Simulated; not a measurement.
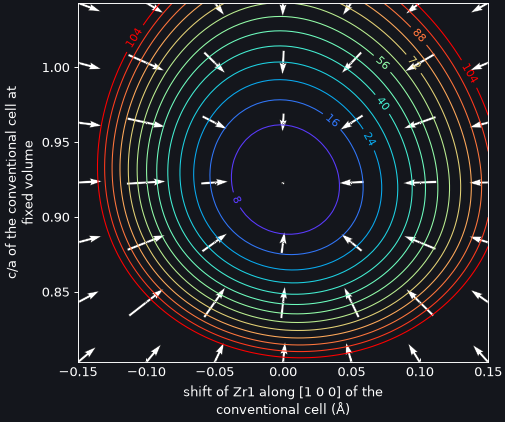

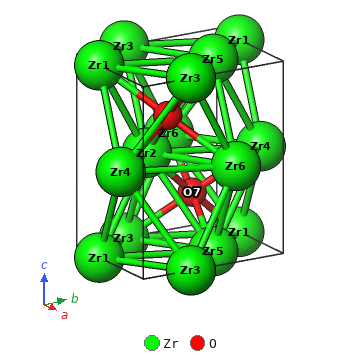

Energy landscape of Zr₃O (P6_322, No. 182; 8 atoms in the cell). The energy is mapped over a free internal coordinate and the cell. The first coordinate is: shift of Zr1 along [1 0 0] of the conventional cell, Cartesian (1 0 0), its symmetry partners moved as symmetry demands (measured in the relaxed cell); the second: c/a of the conventional cell at fixed volume. Nothing is relaxed (all other coordinates fixed). Grid: 7 × 7 points. Points are written as (first, second). Energies are in meV/atom, from the lowest grid point. These are results of an electronic-structure code, DFT PBE, scalar-relativistic, plane waves, PAW, not measurements. Settings: cutoff 520 eV, k-mesh 9×9×8 in the order of the run's cell vectors, gaussian smearing 0.15 eV, no spin polarisation.

Drawn: contour lines labelled in meV/atom (none above 104), dots at the grid points, arrows along the force (downhill), their lengths compressed. Between grid points the surface is interpolated. The second picture is the structure at the lowest point

Question: Where are the wells?

Answer: The lowest grid point is at (0.00 Å, 0.923). No other kind of well shows on this grid. The highest grid point, (−0.15 Å, 0.803), lies 250 meV/atom above the lowest. Round the minimum the two coordinates are weakly coupled (coupling 0.08 in units of the two stiffnesses).

The values on the grid:

```
second ↓, first →  −0.15  −0.10  −0.05  0.00  0.05  0.10  0.15
            1.043    182    114     75    64    76   107   154
            1.003    152     83     43    32    44    76   123
            0.963    132     62     21     9    21    54   102
            0.923    128     57     14     0    12    45    93
            0.883    144     71     27    11    21    53   103
            0.843    183    110     65    47    54    86   136
            0.803    250    178    131   111   117   147   199
```

The input of one point:

```yaml
crystal:
  lattice:
    - [5.6517075996, 0.0, 0.0]
    - [-2.8258537998, 4.894522356, 0.0]
    - [0.0, 0.0, 5.2160461744]
  atoms:
    - { symbol: Zr, position: [0.3394476483, 0.0, 0.0] }
    - { symbol: Zr, position: [0.3394476483, 0.3394476483, 0.5] }
    - { symbol: Zr, position: [0.0, 0.3394476483, 0.0] }
    - { symbol: Zr, position: [0.6605523517, 0.0, 0.5] }
    - { symbol: Zr, position: [0.6605523517, 0.6605523517, 0.0] }
    - { symbol: Zr, position: [0.0, 0.6605523517, 0.5] }
    - { symbol: O, position: [0.3333333333, 0.6666666667, 0.25] }
    - { symbol: O, position: [0.6666666667, 0.3333333333, 0.75] }
basis:
  ecutwfc: 520.0
kpoints:
  mp_grid: { grid: [9, 9, 8] }
hamiltonian:
  xc: pbe
  pseudopotentials: { kind: paw, paw: { folder: soft_1 } }
scf:
  occupations: { method: gaussian, width: 0.15 }
output:
  forces: true
  stress: true
  eigenvalues: true
```

Each point was launched as `dft run input.yaml --threads 4 --pin off --max-ram 8192MiB --backend cpu --events-out ev --progress --plain --runs-dir out`. The whole map (49 points run) took 13 min on 4 threads of Arm Neoverse V1 (shared host).
